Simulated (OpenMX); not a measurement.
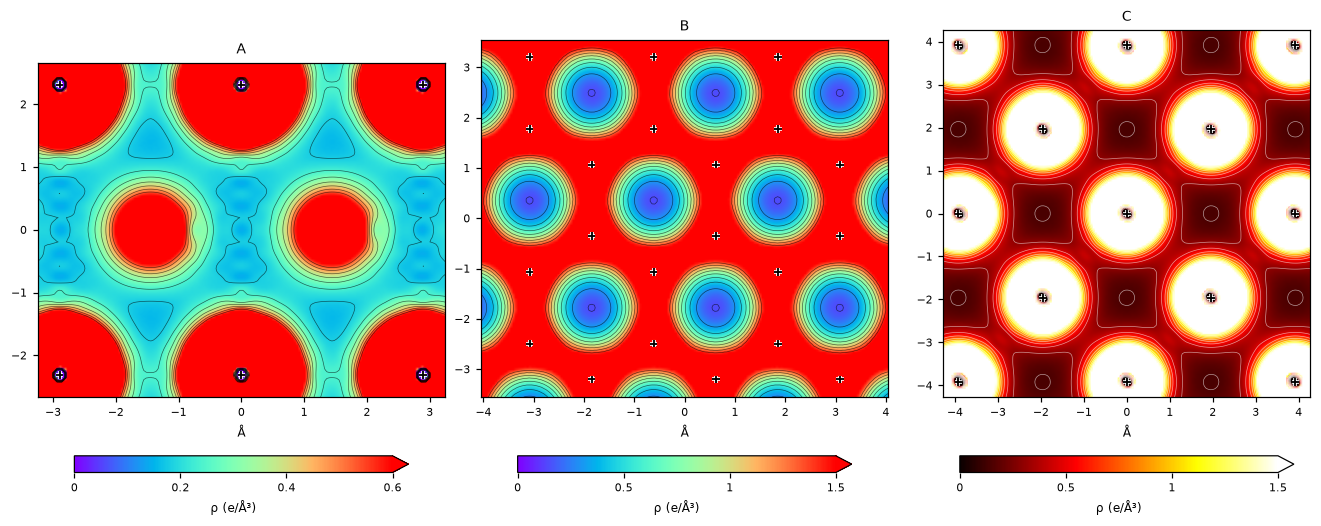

The valence charge density (pseudo) of 3 systems, each on a plane through atoms (crosses mark nuclei in the plane).

Method: Kohn-Sham DFT of a periodic cell, PBE, OpenMX 2013 PBE set in OpenMX 3.8.5.

System 1: Pt, the (010) plane of the conventional cell. Space group Fm-3m; computed pressure about 12 GPa in this cell.

System 2: Pd, the (010) plane of the conventional cell. Space group P6₃/mmc; a cell that goes back to a database of computed crystals (as listed there, or changed since), not necessarily the ambient phase; computed pressure about −9 GPa in this cell.

```
Pd
1.0
     2.89501    0.00000    0.00000
    -1.44751    2.50715    0.00000
     0.00000    0.00000    4.62889
Pd
2
Direct
  0.33333 0.66667 0.25000
  0.66667 0.33333 0.75000
```

System 3: C, the (001) plane of the conventional cell. Space group R-3m; a cell that goes back to a database of computed crystals (as listed there, or changed since), not necessarily the ambient phase; computed pressure about 2 GPa in this cell.

> Which map belongs to which system?

Panel A is system 2, Pd: the plane holds Pd. Pd–Pd (2.90 Å): the density is about 0.24 e/Å³ at the midpoint. Panel B is system 3, C: the plane holds C. C–C (1.42 Å): ρ at the midpoint is about 1.9 e/Å³. Panel C is system 1, Pt: the plane holds Pt. Pt–Pt (2.77 Å): the density is about 0.42 e/Å³ at the midpoint.

Timing: 3 timed runs behind this (PBE single point) took 89 s to 3.4 min of wall time each, on one thread of Arm Neoverse V1 or Intel Xeon 6975P-C (Granite Rapids). Launch command of the longest: `openmx Pt.dat -nt 1 > Pt.std`. The hosts were shared with other jobs, which can slow a run.
